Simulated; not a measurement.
# NaCaVO₄: what the fields show

```yaml
crystal:
  lattice:
    - [6.11300, 0.00000, 0.00000]
    - [0.00000, 9.49966, 0.00000]
    - [0.00000, 0.00000, 7.11104]
  atoms:
    - { symbol: Na, position: [0.00000, 0.50000, 0.50000] }
    - { symbol: Na, position: [0.50000, 0.00000, 0.50000] }
    - { symbol: Na, position: [0.00000, 0.50000, 0.00000] }
    - { symbol: Na, position: [0.50000, 0.00000, 0.00000] }
    - { symbol: Ca, position: [0.00000, 0.17277, 0.75000] }
    - { symbol: Ca, position: [0.50000, 0.67277, 0.75000] }
    - { symbol: Ca, position: [0.00000, 0.82723, 0.25000] }
    - { symbol: Ca, position: [0.50000, 0.32723, 0.25000] }
    - { symbol: V, position: [0.00000, 0.85251, 0.75000] }
    - { symbol: V, position: [0.50000, 0.35251, 0.75000] }
    - { symbol: V, position: [0.00000, 0.14749, 0.25000] }
    - { symbol: V, position: [0.50000, 0.64749, 0.25000] }
    - { symbol: O, position: [0.22323, 0.96780, 0.75000] }
    - { symbol: O, position: [0.72323, 0.46780, 0.75000] }
    - { symbol: O, position: [0.00000, 0.74679, 0.55087] }
    - { symbol: O, position: [0.50000, 0.24679, 0.55087] }
    - { symbol: O, position: [0.27677, 0.46780, 0.75000] }
    - { symbol: O, position: [0.77677, 0.96780, 0.75000] }
    - { symbol: O, position: [0.00000, 0.25321, 0.05087] }
    - { symbol: O, position: [0.50000, 0.75321, 0.05087] }
    - { symbol: O, position: [0.22323, 0.03220, 0.25000] }
    - { symbol: O, position: [0.72323, 0.53220, 0.25000] }
    - { symbol: O, position: [0.00000, 0.74679, 0.94913] }
    - { symbol: O, position: [0.50000, 0.24679, 0.94913] }
    - { symbol: O, position: [0.00000, 0.25321, 0.44913] }
    - { symbol: O, position: [0.50000, 0.75321, 0.44913] }
    - { symbol: O, position: [0.27677, 0.53220, 0.25000] }
    - { symbol: O, position: [0.77677, 0.03220, 0.25000] }
```

Space group Cmcm; a cell that goes back to a database of computed crystals (as listed there, or changed since), not necessarily the ambient phase; not relaxed (largest force 1.1 eV/Å); computed pressure about −6 GPa in this cell; computed without spin polarisation.

Method: DFT, r2SCAN, plane-wave PAW, default files, scalar-relativistic.

The density is the valence pseudo-density of a PAW calculation; it isn't the true density close to the nuclei.

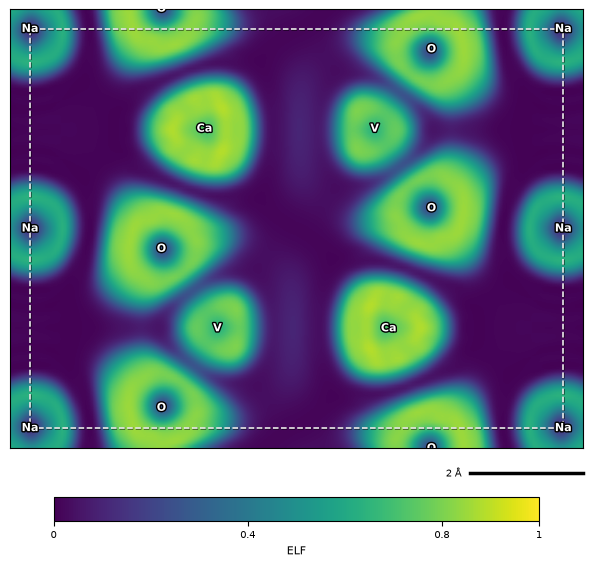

Figure 1. Electron localisation function on the (100) plane of the conventional cell.

Question: Interpret the plot.

Answer: The plane passes through Na, Ca, V and O nuclei.
V–O (1.74 Å): the ELF peaks at about 0.80 in the valence shell of O, 0.5 Å from its nucleus, and is about 0.30 at the midpoint (no localised pair shows between them).
Ca–O (2.27 Å): the ELF peaks at about 0.85 in the valence shell of O, 0.7 Å from its nucleus, and drops to about 0.05 between the two atoms; an ionic contact with no shared pair.
Na–O (2.37 Å): the ELF is about 0.10 at the midpoint (a closed-shell, largely ionic contact).
The features right at Na, Ca and V lie inside the PAW spheres, where the map follows smoothed inner orbitals and isn't to be read closely.

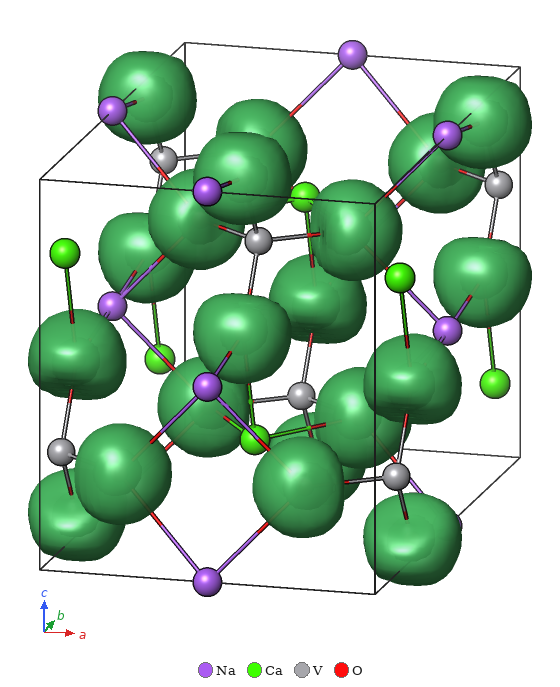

Figure 2. Isosurface of the electron localisation function at 0.75 (green), seen slightly off an axis. Core shells and regions of very low density are left out. Sticks mark near contacts.

Question: Identify the bonds, lone pairs and shells in this picture.

Answer: The surface consists of 16 regions wrapped around O (the valence shell of each), counted in one cell of 28 atoms. Any copies at cell faces, edges or corners count once.

Question: Does the calculation give a band gap?

Answer: It is gapped, with a Kohn–Sham gap of 3.9 eV at the computed k-points (the band edges may lie off the mesh, which would make the gap smaller).

Cost: the run behind this (14 atoms in its input) took 21 s (wall time) on one thread of AMD EPYC 9R45 (Zen 5). Command: `dft run input.yaml --threads 1 --pin off --max-ram 2560MiB --backend cpu --events-out ev --progress --plain --runs-dir out`. The host was shared with other jobs. The program was a development build.
